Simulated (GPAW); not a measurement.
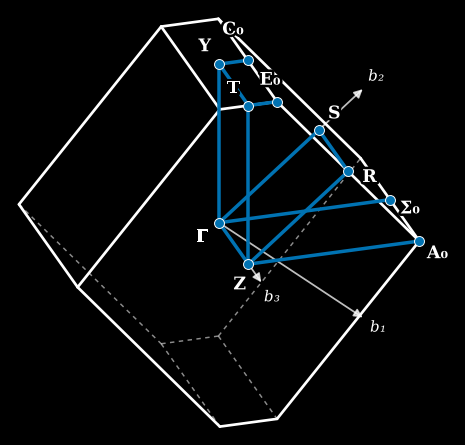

Crystal: TiSi, a cell listed in the Materials Project, as set up for an electronic-structure calculation. The figure shows the first Brillouin zone with its special points and a band path. The drawing is computed from the coordinates (standard cell, symmetry found to 0.002 Å).

Labels and path follow the convention of Hinuma et al. (2017), as computed by seekpath; the arrows show the directions of the reciprocal primitive vectors b₁, b₂, b₃.

Which Bravais lattice has this zone?

Answer. A base-centred orthorhombic lattice (oA; extended symbol oA1). The zone is a hexagonal prism in its combinatorial type: 8 faces (6 with 4 edges, 2 with 6 edges), 18 edges, 12 vertices.

Write the standard path through the labelled points.

Answer. Γ–Y–C₀ | Σ₀–Γ–Z–A₀ | E₀–T–Y | Γ–S–R–Z–T

Timing: the PBE single point behind this (2 atoms in its input) needed 28 s of wall time on one thread of Arm Neoverse V2. The host was shared with other jobs, which can slow a run.
